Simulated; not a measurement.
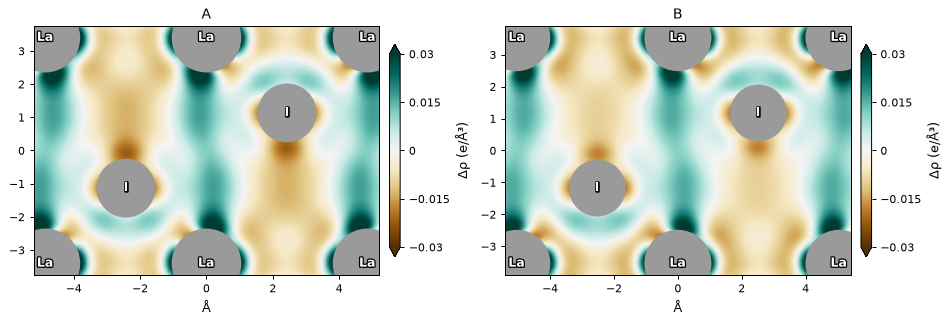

LaI: deformation density on the (110) plane of the conventional cell at two volumes, with the same fractional coordinates and one colour scale. Grey discs cover the cores.

Space group P6_3/mmc.

These are results of DFT LDA, scalar-relativistic, plane waves, PAW, not measurements.

How do the two volumes compare, and how does the bonding charge respond?

Answer. B is the larger cell: B has 112 % of the volume of A.
- From A to B, I–La goes from 3.32 to 3.45 Å, and Δρ at its midpoint stays at about zero.
- The pressure is −3.1 GPa in A and −6.4 GPa in B.
- Bader charges in A: La +0.82 and I −0.82 e; in B: La +0.83 and I −0.83 e.
- The rearranged charge is 0.15 e an atom in A and 0.15 e in B.

Run times: 39 s (base cell) and 44 s (scaled cell), on 1 thread of Arm Neoverse N1, on a shared host.
